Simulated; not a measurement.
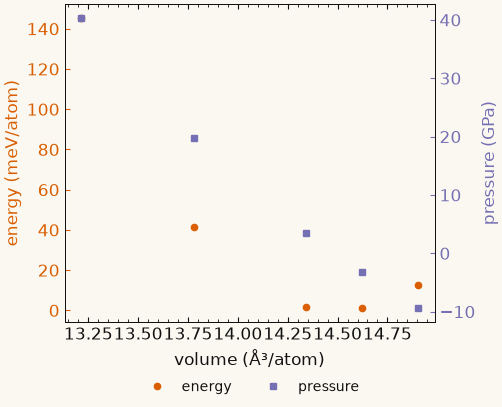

The plot gives the computed energy and pressure against volume for Ir, space group Fm-3m (No. 225).

Starting cell:
```yaml
crystal:
  lattice:
    - [0.00000, 1.91560, 1.91560]
    - [1.91560, 0.00000, 1.91560]
    - [1.91560, 1.91560, 0.00000]
  atoms:
    - { symbol: Ir, position: [0.00000, 0.00000, 0.00000] }
```

How it was computed, with an electronic-structure code: plane-wave DFT, no spin polarisation; energies at scaled volumes of the given cell, shape and fractions fixed, counted from the fit's minimum, third-order Birch-Murnaghan fit. Level: PBE.

| setting | value |
| --- | --- |
| k mesh | 12×12×12 |
| occupations | Fermi–Dirac |
| smearing width | 0.05 eV |
| potentials | built-in PAW |
| wave cutoff | 420 eV |
| density cutoff | 1680 eV |

The points at volume 13.50 Å³/atom and 14.06 Å³/atom are left out of the plot. What values does the calculation give there?

| volume (Å³/atom) | energy (meV/atom) | pressure (GPa) |
| --- | --- | --- |
| 13.50 | 84 | 29.40 |
| 14.06 | 14 | 11.15 |

Cost: the PBE equation of state behind this took 4 s of wall time on 2 threads of Arm Neoverse V2. The host was shared, so the time is rough. The program was a development build.
